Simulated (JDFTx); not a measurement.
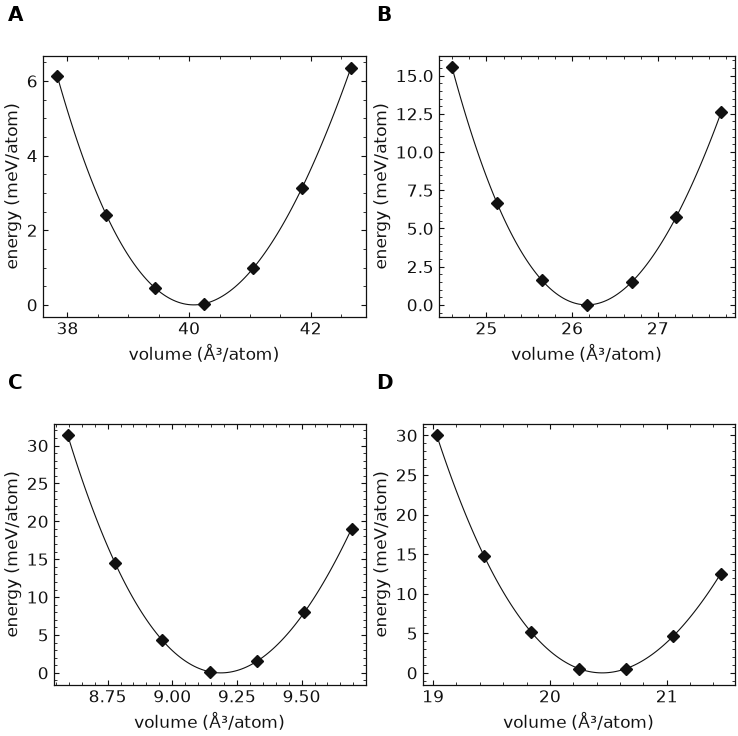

Each panel shows the energy against volume for one of these solids: AlP, F-43m (No. 216); BN, R3m (No. 160); MgSe, F-43m (No. 216); RbBr, Fm-3m (No. 225).

Method: plane-wave DFT, no spin polarisation; energies at scaled volumes of the given cell, shape and fractions fixed, counted from the fit's minimum, third-order Birch-Murnaghan fit (JDFTx 1.7.0 (patched build)). Level: PBEsol.

Q: Match the panels to the solids.

A: A is RbBr (energy from 0.03 meV/atom to 6.36 meV/atom, V0 40.08 Å³/atom, B0 13.9 GPa); B is MgSe (energy from 0.00 meV/atom to 15.54 meV/atom, V0 26.17 Å³/atom, B0 47.5 GPa); C is BN (energy from 0.15 meV/atom to 31.34 meV/atom, V0 9.188 Å³/atom, B0 238 GPa); D is AlP (energy from 0.54 meV/atom to 29.99 meV/atom, V0 20.45 Å³/atom, B0 86.7 GPa).

For BN, limits of the calculation: the atomic fractions, and in a volume scan the shape, are frozen while scaling, which makes layered, chain and framework solids too stiff.
